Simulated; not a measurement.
System: ZrO₂, space group P4_2/nmc (No. 137).

Input of the run:
```
crystal:
  lattice:
    - [3.5392480992, 0.0, 0.0]
    - [0.0, 3.5392480992, 0.0]
    - [0.0, 0.0, 5.0611591951]
  atoms:
    - { symbol: Zr, position: [0.0, 0.0, 0.0] }
    - { symbol: Zr, position: [0.5, 0.5, 0.5] }
    - { symbol: O, position: [0.0, 0.5, 0.2136844251] }
    - { symbol: O, position: [0.0, 0.5, 0.7136844251] }
    - { symbol: O, position: [0.5, 0.0, 0.2863155749] }
    - { symbol: O, position: [0.5, 0.0, 0.7863155749] }
basis:
  ecutwfc: 420
kpoints:
  mp_grid: { grid: [6, 6, 6] }
hamiltonian:
  xc: pbe
scf:
  occupations: { method: fixed }
output:
  eigenvalues: true
phonons:
  method: dfpt
  dielectric: true
  rigid_motions: translations
  eigenvectors: true
```

Run as:
```bash
dft run input.yaml --threads 1 --pin off --max-ram 3072MiB --backend cpu --events-out ev --progress --plain --runs-dir out
```

Method: optical phonons of an insulator on the approach to the zone centre along x, y and z with the field of polar modes, imaginary frequencies are negative; plane waves with PAW datasets. Level: PBE, no spin polarisation.

- wave cutoff: 420 eV
- k mesh: 6×6×6
- occupations: fixed
- pressure: 18 GPa

What does the calculation give for the polar optical modes, transverse and longitudinal, for each direction of approach to the zone centre?

Along x the polar lines lie at 186.9, 289.8, 345.2, 446.1, 736.3 cm⁻¹; along y the polar lines lie at 186.9, 289.8, 345.2, 446.1, 736.3 cm⁻¹; along z the polar lines lie at 186.9, 446.1, 677.5 cm⁻¹ (lines above 2 % of the strongest).

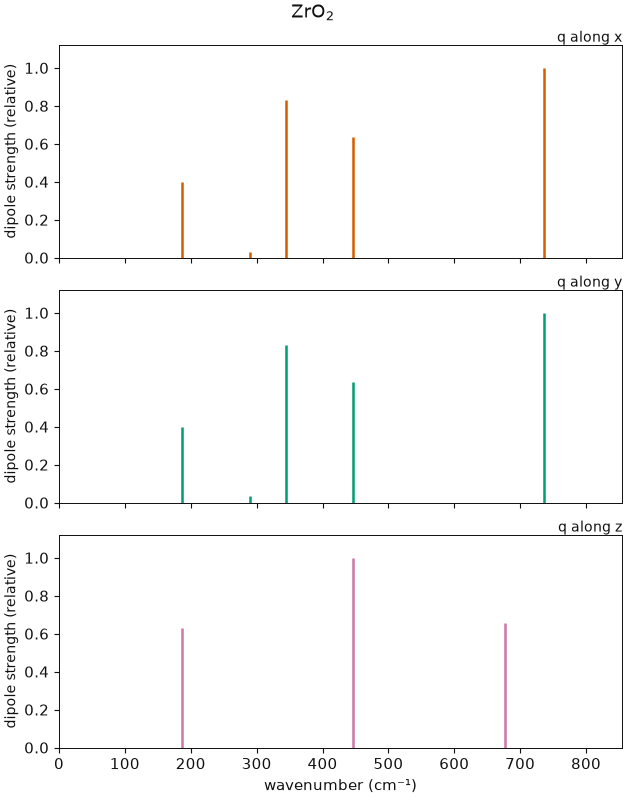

Each panel is scaled to its strongest line.

Cost: the PBE phonon run behind this needed 91 s of wall time on one thread of AMD EPYC 9R45 (Zen 5), with a peak memory of 1.3 GiB. The host was shared with other jobs. The program was a development build.
